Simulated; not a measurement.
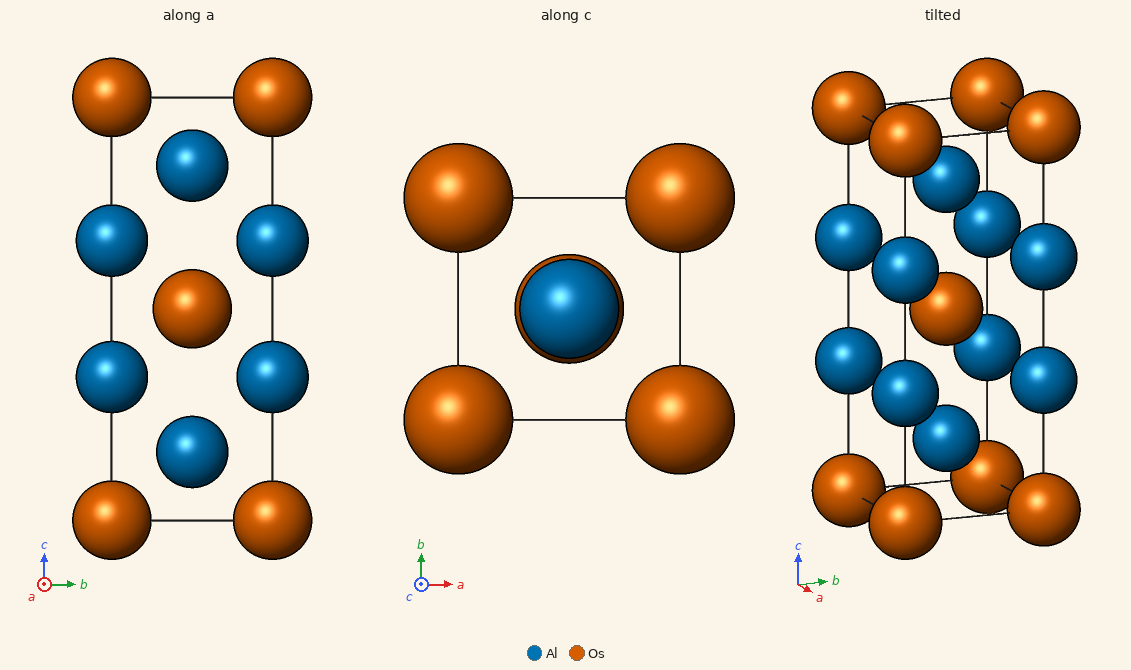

Structure drawing (spheres-only), viewed along the a axis, along the c axis and slightly off an axis. Thin lines show the conventional unit cell, with boundary atoms drawn in all their periodic places.

**Count the atoms and give the formula.**

Al$_{2}$Os. The cell holds 4 Al, 2 Os, counting shared atoms by their share.

**What lattice type does the structure have?**

Body-centred tetragonal.

**What space-group symmetry does the structure have?**

I4/mmm (No. 139), with Al on 4e and Os on 2a.

The structure was taken from a structure listed in the Materials Project. Earlier steps of the study may have refined or changed the cell and positions. An electronic-structure calculation with the program was run on it.

At this level of theory the cell isn't at rest (stretched, at -4 GPa), so its distances can differ from those at equilibrium, the more so the softer the solid.

Timing: the LDA single point behind this (3 atoms in its input) took 2.8 s (wall time) on one thread (processor not recorded). Command: `dft run input.yaml --threads 1 --pin off --max-ram 1331MiB --backend cpu --events-out ev --progress --plain --runs-dir out`. The program was a development build.
